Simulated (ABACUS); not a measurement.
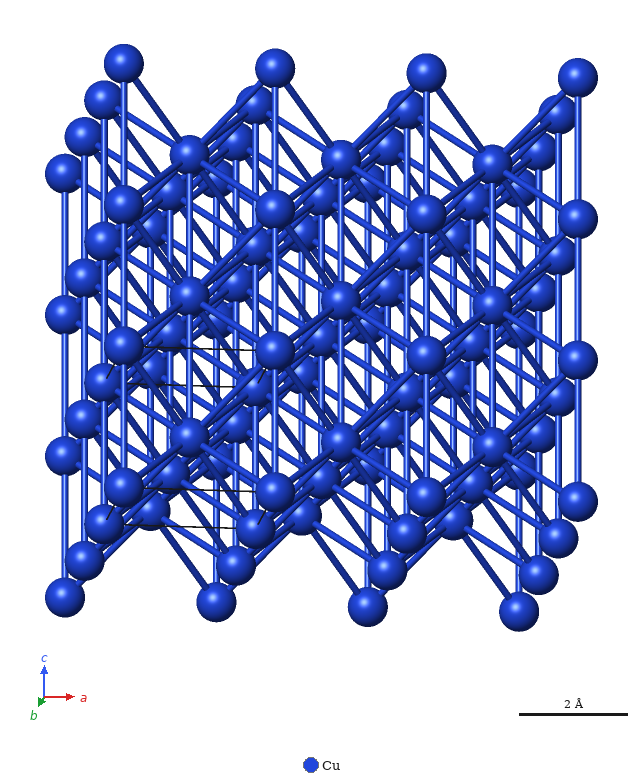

**Figure 1.** The input geometry (ball-and-stick view of the cell 2 times as large as that of the calculation, set on its symmetry axes, repeated 3 × 3 × 3, seen at an oblique angle). An atom can appear more than once, as a periodic image.

Single-point calculation at one volume of an equation of state of Cu

Cu (I4/mmm, 1 atom in the cell), computed with Kohn-Sham DFT of a periodic cell, PBEsol, PseudoDojo NC SR 0.4.1 PBEsol standard, no spin polarisation (ABACUS 3.10.1).

The structure derives from a Materials Project entry. It belongs to a series of runs on one base structure; here: volume scaled by 0.94.

### What the program printed
```
ABACUS v3.10.1

               Atomic-orbital Based Ab-initio Computation at UStc

 ------------------------------------------------------------------------------------

 READING GENERAL INFORMATION
                           global_out_dir = OUT.Cu/
                           global_in_card = INPUT
                               pseudo_dir = ./
                              orbital_dir =
                                    DSIZE = 4
                                    GSIZE = 1

 READING UNITCELL INFORMATION
                                    ntype = 1
                  lattice constant (Bohr) = 1.88973
              lattice constant (Angstrom) = 1

 READING ATOM TYPE 1
                               atom label = Cu
                      L=0, number of zeta = 1
                      L=1, number of zeta = 1
                      L=2, number of zeta = 1
             number of atom for this type = 1

                        TOTAL ATOM NUMBER = 1
DIRECT COORDINATES
    atom                   x                   y                   z     mag                  vx                  vy                  vz
taud_Cu1            0.0000000000        0.0000000000        0.0000000000  0.0000        0.0000000000        0.0000000000        0.0000000000

                          Volume (Bohr^3) = 72.6837
                             Volume (A^3) = 10.7706

 Lattice vectors: (Cartesian coordinate: in unit of a_0)
             -1.41334            +1.41334            +1.34799
             +1.41334            -1.41334            +1.34799
             +1.41334            +1.41334            -1.34799
 Reciprocal vectors: (Cartesian coordinate: in unit of 2 pi/a_0)
                   +0           +0.353772           +0.370923
            +0.353772                  +0           +0.370923
            +0.353772           +0.353772                  +0
 The esolver type has been set to : ksdft_pw

                PAO radial cut off (Bohr) = 7

 Read in pseudopotential file is Cu.upf
                     pseudopotential type = NC
          exchange-correlation functional = PBESOL
                 nonlocal core correction = 1
                        valence electrons = 19
                                     lmax = 2
                           number of zeta = 4
                     number of projectors = 6
                           L of projector = 0
                           L of projector = 0
                           L of projector = 1
                           L of projector = 1
                           L of projector = 2
                           L of projector = 2
     initial pseudo atomic orbital number = 10

 SETUP THE ELECTRONS NUMBER
            electron number of element Cu = 19
      total electron number of element Cu = 19
            AUTOSET number of electrons:  = 19
                           occupied bands = 10
                                   NBANDS = 14
                                   NLOCAL = 9

%%%%%%%%%%%%%%%%%%%%%%%%%%%%%%%%%%%%%%%%%%%%%%%%%%%%%%%%%%%%%%%%%%%%%%%%%%%%%%%%%%%%%%%%%%%%%%%%%%%%%%%%%%
 Warning: the number of valence electrons in pseudopotential > 11 for Cu: [Ar] 3d10 4s1
 Pseudopotentials with additional electrons can yield (more) accurate outcomes, but may be less efficient.
 If you're confident that your chosen pseudopotential is appropriate, you can safely ignore this warning.
%%%%%%%%%%%%%%%%%%%%%%%%%%%%%%%%%%%%%%%%%%%%%%%%%%%%%%%%%%%%%%%%%%%%%%%%%%%%%%%%%%%%%%%%%%%%%%%%%%%%%%%%%%

 SETUP THE PLANE WAVE BASIS
 energy cutoff for charge/potential (unit:Ry) = 368
            fft grid for charge/potential = [ 27, 27, 27 ]
                        fft grid division = [ 1, 1, 1 ]
        big fft grid for charge/potential = [ 27, 27, 27 ]
                                     nbxx = 19683
                                     nrxx = 19683

 SETUP PLANE WAVES FOR CHARGE/POTENTIAL
                    number of plane waves = 8635
                         number of sticks = 557

 PARALLEL PW FOR CHARGE/POTENTIAL
     PROC   COLUMNS(POT)             PW
        1            557           8635
 --------------- sum -------------------
        1            557           8635
                            number of |g| = 575
                                  max |g| = 33.2379
                                  min |g| = 0

----------- Double Check Mixing Parameters Begin ------------
mixing_type: broyden
mixing_beta: 0.7
mixing_gg0: 1
mixing_gg0_min: 0.1
mixing_ndim: 8
----------- Double Check Mixing Parameters End ------------

 LATTICE VECTORS: (CARTESIAN COORDINATE: IN UNIT OF A0)
             -1.41334            +1.41334            +1.34799
             +1.41334            -1.41334            +1.34799
             +1.41334            +1.41334            -1.34799
                       right hand lattice = 1
                                   NORM_A = 2.41084
                                   NORM_B = 2.41084
                                   NORM_C = 2.41084
                           ALPHA (DEGREE) = 108.218
                           BETA  (DEGREE) = 108.218
                           GAMMA (DEGREE) = 112.008

 The lattice vectors have been changed (STRU_SIMPLE.cif)

(for optimal symmetric configuration:)
                             BRAVAIS TYPE = 6
                     BRAVAIS LATTICE NAME = 06. Tetrogonal I (body-centered)
                                    ibrav = 6
                                    IBRAV = 6
                                  BRAVAIS = BODY CENTERED TETROGONAL CELL
                       LATTICE CONSTANT A = 2.82668
                                C/A RATIO = 0.953762
Original cell was already a primitive cell.
                        ROTATION MATRICES = 16
              PURE POINT GROUP OPERATIONS = 16
                   SPACE GROUP OPERATIONS = 16
                              POINT GROUP = D_4h
               POINT GROUP IN SPACE GROUP = D_4h

 SETUP K-POINTS
                                    nspin = 1
                   Input type of k points = Monkhorst-Pack(Gamma)
                                   nkstot = 2197
                       right hand lattice = 1
(for reciprocal lattice: )
                             BRAVAIS TYPE = 6
                     BRAVAIS LATTICE NAME = 06. Tetrogonal I (body-centered)
                                    ibrav = 6
                       right hand lattice = 1
(for k-lattice: )
                             BRAVAIS TYPE = 6
                     BRAVAIS LATTICE NAME = 06. Tetrogonal I (body-centered)
                                    ibrav = 6
                       right hand lattice = 1
                        ROTATION MATRICES = 16
                               nkstot_ibz = 196
K-POINTS REDUCTION ACCORDING TO SYMMETRY
     IBZ    DIRECT_X    DIRECT_Y    DIRECT_Z  WEIGHT  ibz2bz
       1  0.00000000  0.00000000  0.00000000  0.0005       0
       2 -0.07692308  0.00000000  0.07692308  0.0036       1
       3 -0.15384615  0.00000000  0.15384615  0.0036       2
       4 -0.23076923  0.00000000  0.23076923  0.0036       3
       5 -0.30769231  0.00000000  0.30769231  0.0036       4
       6 -0.38461538  0.00000000  0.38461538  0.0036       5
       7 -0.46153846  0.00000000  0.46153846  0.0036       6
       8  0.07692308  0.07692308 -0.15384615  0.0036      14
       9 -0.07692308 -0.15384615  0.23076923  0.0073      15
      10 -0.07692308 -0.23076923  0.30769231  0.0073      16
      11 -0.07692308 -0.30769231  0.38461538  0.0073      17
      12 -0.07692308 -0.38461538  0.46153846  0.0073      18
      13  0.46153846  0.07692308  0.46153846  0.0073      19
      14 -0.46153846  0.07692308  0.38461538  0.0073      20
      15 -0.07692308  0.38461538 -0.30769231  0.0073      21
      16 -0.07692308  0.30769231 -0.23076923  0.0073      22
      17 -0.23076923  0.07692308  0.15384615  0.0073      23
      18 -0.15384615  0.07692308  0.07692308  0.0073      24
      19 -0.07692308  0.07692308  0.00000000  0.0018      25
      20 -0.15384615 -0.15384615  0.30769231  0.0036      28
      21 -0.15384615 -0.23076923  0.38461538  0.0073      29
      22 -0.15384615 -0.30769231  0.46153846  0.0073      30
      23  0.38461538  0.15384615  0.46153846  0.0073      31
      24  0.46153846  0.15384615  0.38461538  0.0073      32
      25 -0.15384615  0.46153846 -0.30769231  0.0073      33
      26 -0.15384615  0.38461538 -0.23076923  0.0073      34
      27 -0.15384615  0.30769231 -0.15384615  0.0073      35
      28 -0.23076923  0.15384615  0.07692308  0.0073      36
      29 -0.15384615  0.15384615  0.00000000  0.0018      37
      30 -0.23076923 -0.23076923  0.46153846  0.0036      42
[... 166 further k points ...]

                               nkstot now = 196
[... K-POINTS DIRECT COORDINATES: 196 rows ...]

           k-point number in this process = 49
       minimum distributed K point number = 49
[... stars of the k points ...]

[... K-POINTS CARTESIAN COORDINATES: 49 rows ...]

[... K-POINTS DIRECT COORDINATES: 49 rows ...]

 SETUP PLANE WAVES FOR WAVE FUNCTIONS
     energy cutoff for wavefunc (unit:Ry) = 92
              fft grid for wave functions = [ 27, 27, 27 ]
                    number of plane waves = 1617
                         number of sticks = 177

 PARALLEL PW FOR WAVE FUNCTIONS
     PROC   COLUMNS(POT)             PW
        1            177           1617
 --------------- sum -------------------
        1            177           1617

 SETUP NONLOCAL PSEUDOPOTENTIALS IN PLANE WAVE BASIS
 Cu non-local projectors:
 projector 1 L=0
 projector 2 L=0
 projector 3 L=1
 projector 4 L=1
 projector 5 L=2
 projector 6 L=2
      TOTAL NUMBER OF NONLOCAL PROJECTORS = 18

 Init Non-Local PseudoPotential table :
 Init Non-Local-Pseudopotential done.

                                     npwx = 1088

 Make real space PAO into reciprocal space.
       max mesh points in Pseudopotential = 701
     dq(describe PAO in reciprocal space) = 0.01
                                    max q = 1155

 number of pseudo atomic orbitals for Cu is 4
WARNING: norm of atomic wavefunction # 3 of atomic type Cu is 0.999944, renormalized
WARNING: norm of atomic wavefunction # 4 of atomic type Cu is 0.996041, renormalized

 -------------------------------------------
 SELF-CONSISTENT
 -------------------------------------------
                                 init_chg = atomic

 PW ALGORITHM --------------- ION=   1  ELEC=   1--------------------------------

 Density error is 0.287034676709
                          Error Threshold = 0.01
----------------------------------------------------------
     Energy           Rydberg                 eV
----------------------------------------------------------
 E_KohnSham     -378.7756599839      -5153.5072394914
 E_Harris       -388.4027114640      -5284.4899945599
 E_Fermi        1.5379260587         20.9245575004
----------------------------------------------------------

 PW ALGORITHM --------------- ION=   1  ELEC=   2--------------------------------

 Density error is 0.345045820405
                          Error Threshold = 0.00151070882478
----------------------------------------------------------
     Energy           Rydberg                 eV
----------------------------------------------------------
 E_KohnSham     -378.8507371673      -5154.5287169753
 E_Harris       -368.5531066235      -5014.4222656817
 E_Fermi        1.3421149932         18.2604112782
----------------------------------------------------------

 PW ALGORITHM --------------- ION=   1  ELEC=   3--------------------------------

 Density error is 0.000253951367813
                          Error Threshold = 0.00151070882478
----------------------------------------------------------
     Energy           Rydberg                 eV
----------------------------------------------------------
 E_KohnSham     -378.9121413908      -5155.3641642971
 E_Harris       -378.7783525140      -5153.5438732433
 E_Fermi        1.4180935114         19.2941520521
----------------------------------------------------------

 PW ALGORITHM --------------- ION=   1  ELEC=   4--------------------------------

 Density error is 0.000130533716534
                          Error Threshold = 1.33658614638e-06
----------------------------------------------------------
     Energy           Rydberg                 eV
----------------------------------------------------------
 E_KohnSham     -378.9129049771      -5155.3745534213
 E_Harris       -379.0671257343      -5157.4728344694
 E_Fermi        1.4190764506         19.3075256255
----------------------------------------------------------

 PW ALGORITHM --------------- ION=   1  ELEC=   5--------------------------------

 Density error is 6.52712801797e-05
                          Error Threshold = 6.87019560703e-07
----------------------------------------------------------
     Energy           Rydberg                 eV
----------------------------------------------------------
 E_KohnSham     -378.9128707130      -5155.3740872343
 E_Harris       -379.0143833168      -5156.7552370644
 E_Fermi        1.4186960593         19.3023501371
----------------------------------------------------------

 PW ALGORITHM --------------- ION=   1  ELEC=   6--------------------------------

 Density error is 1.49858053578e-06
                          Error Threshold = 3.43533053577e-07
----------------------------------------------------------
     Energy           Rydberg                 eV
----------------------------------------------------------
 E_KohnSham     -378.9128828421      -5155.3742522583
 E_Harris       -378.9126514317      -5155.3711037586
 E_Fermi        1.4181241534         19.2945689581
----------------------------------------------------------

 PW ALGORITHM --------------- ION=   1  ELEC=   7--------------------------------

 Density error is 1.15262348709e-09
                          Error Threshold = 7.88726597781e-09
----------------------------------------------------------
     Energy           Rydberg                 eV
----------------------------------------------------------
 E_KohnSham     -378.9128830327      -5155.3742548524
 E_KS(sigma->0) -378.9127958443      -5155.3730685925
 E_Harris       -378.9123578100      -5155.3671088311
 E_band         -23.0638510413       -313.7997919855
 E_one_elec     -190.5809959979      -2592.9874760862
 E_Hartree      107.7765403689       1466.3750597441
 E_xc           -46.2622410844       -629.4300809974
 E_Ewald        -249.8460119424      -3399.3293849932
 E_entropy(-TS) -0.0001743769        -0.0023725198
 E_descf        0.0000000000         0.0000000000
 E_exx          0.0000000000         0.0000000000
 E_Fermi        1.4180393977         19.2934157975
----------------------------------------------------------

 charge density convergence is achieved
 final etot is -5155.3742549 eV
 EFERMI = 19.293415798 eV

 STATE ENERGY(eV) AND OCCUPATIONS    NSPIN == 1
 1/49 kpoint (Cartesian) = 0.0000 0.0000 0.0000 (1075 pws)
       1       -93.1518    0.000910332
       2       -50.6258    0.000910332
       3       -50.6247    0.000910332
       4       -50.6247    0.000910332
       5        9.12557    0.000910332
       6        15.8452    0.000910332
       7        16.0700    0.000910332
       8        16.0700    0.000910332
       9        17.0612    0.000910332
      10        17.2956    0.000910332
      11        44.8332        0.00000
      12        44.8332        0.00000
      13        46.1128        0.00000
      14        49.1356        0.00000

 2/49 kpoint (Cartesian) = 0.027213 0.0000 -0.028533 (1071 pws)
       1       -93.1504     0.00728266
       2       -50.6346     0.00728266
       3       -50.6281     0.00728266
       4       -50.6253     0.00728266
       5        9.37345     0.00728266
       6        15.8510     0.00728266
       7        16.0613     0.00728266
       8        16.1130     0.00728266
       9        17.0611     0.00728266
      10        17.2578     0.00728266
      11        43.2841        0.00000
      12        44.2882        0.00000
      13        44.6274        0.00000
      14        47.0722        0.00000

 3/49 kpoint (Cartesian) = 0.054426 0.0000 -0.057065 (1073 pws)
       1       -93.1465     0.00728266
       2       -50.6601     0.00728266
       3       -50.6375     0.00728266
       4       -50.6256     0.00728266
       5        10.0980     0.00728266
       6        15.7440     0.00728266
       7        16.0147     0.00728266
       8        16.3657     0.00728266
       9        17.0559     0.00728266
      10        17.2018     0.00728266
      11        39.3203        0.00000
      12        42.5424        0.00000
      13        43.1947        0.00000
      14        44.5341        0.00000

 4/49 kpoint (Cartesian) = 0.081640 0.0000 -0.085598 (1072 pws)
       1       -93.1409     0.00728266
       2       -50.6961     0.00728266
       3       -50.6507     0.00728266
       4       -50.6259     0.00728266
       5        11.2234     0.00728266
       6        15.5488     0.00728266
       7        15.9343     0.00728266
       8        16.7940     0.00728266
       9        17.0613     0.00728266
      10        17.2104     0.00728266
      11        35.0553        0.00000
      12        40.5697        0.00000
      13        41.5904        0.00000
      14        42.8829        0.00000

 5/49 kpoint (Cartesian) = 0.10885 0.0000 -0.11413 (1082 pws)
       1       -93.1350     0.00728266
       2       -50.7341     0.00728266
       3       -50.6646     0.00728266
       4       -50.6263     0.00728266
       5        12.5215     0.00728266
       6        15.3389     0.00728266
       7        16.0337     0.00728266
       8        17.1034     0.00728266
       9        17.2738     0.00728266
      10        17.2923     0.00728266
      11        31.0096        0.00000
      12        38.9445        0.00000
      13        39.7396        0.00000
      14        42.1029        0.00000

 6/49 kpoint (Cartesian) = 0.13607 0.0000 -0.14266 (1078 pws)
       1       -93.1301     0.00728266
       2       -50.7655     0.00728266
       3       -50.6762     0.00728266
       4       -50.6266     0.00728266
       5        13.4376     0.00728266
       6        15.1673     0.00728266
       7        16.8105     0.00728266
       8        17.1774     0.00728266
       9        17.3588     0.00728266
      10        17.7408     0.00728266
      11        27.4207    1.85996e-73
      12        37.7971        0.00000
      13        38.3204        0.00000
      14        41.6569        0.00000

[... levels at 43 further k points ...]

------------------------------------------------------------------------------------------
 TOTAL-FORCE (eV/Angstrom)
------------------------------------------------------------------------------------------
                       Cu1         0.0000000000         0.0000000000         0.0000000000
------------------------------------------------------------------------------------------

----------------------------------------------------------------
 TOTAL-STRESS (KBAR)
----------------------------------------------------------------
        98.5181045698         0.0000000000         0.0000000000
         0.0000000000        98.5181045698        -0.0000000000
        -0.0000000000        -0.0000000000       104.9295901501
----------------------------------------------------------------
 TOTAL-PRESSURE: 100.655266 KBAR

 --------------------------------------------
 !FINAL_ETOT_IS -5155.3742548524387530 eV
 --------------------------------------------
```

The run was set up as follows.

### Input
```
INPUT_PARAMETERS
suffix              Cu
calculation         scf
basis_type          pw
pseudo_dir          ./
symmetry            1
dft_functional      pbesol
ecutwfc             92
pseudo_rcut         7
nspin               1
nbands              14
ks_solver           dav
smearing_method     fd
smearing_sigma      0.00367493
scf_thr             1e-08
scf_nmax            100
mixing_type         broyden
mixing_beta         0.7
cal_force           1
cal_stress          1
kpar                4
```

### File STRU
```
ATOMIC_SPECIES
Cu 63.5460 Cu.upf

LATTICE_CONSTANT
1.8897261246

LATTICE_VECTORS
-1.4133402940 1.4133402940 1.3479902729
1.4133402940 -1.4133402940 1.3479902729
1.4133402940 1.4133402940 -1.3479902729

ATOMIC_POSITIONS
Direct

Cu
0.0
1
0.0000000000 0.0000000000 0.0000000000 1 1 1
```

### File KPT
```
K_POINTS
0
Gamma
13 13 13 0 0 0
```

Launch command:
```bash
OMP_NUM_THREADS=1 mpirun -np 4 abacus > log
```

### Summary

- outcome: converged
- space group (tolerance 0.01 Å): I4/mmm (139)
- electrons treated: 19
- free energy: −5155.3743 eV
- Fermi energy: 19.293 eV
- gap on the k-point mesh: none (metallic)
- pressure: 10.07 GPa
- largest force (length of the vector): under 0.001 eV/Å
- hardware: 4 threads of Intel Xeon @ 2.50GHz (Skylake/Cascade Lake), 64 GiB of memory available, shared host
- wall time: 12 s (CPU time 47 s)
- peak memory: 0.28 GiB

### Notes

The cell is under a pressure of 10.1 GPa at this level, so it is not at its volume of zero pressure.
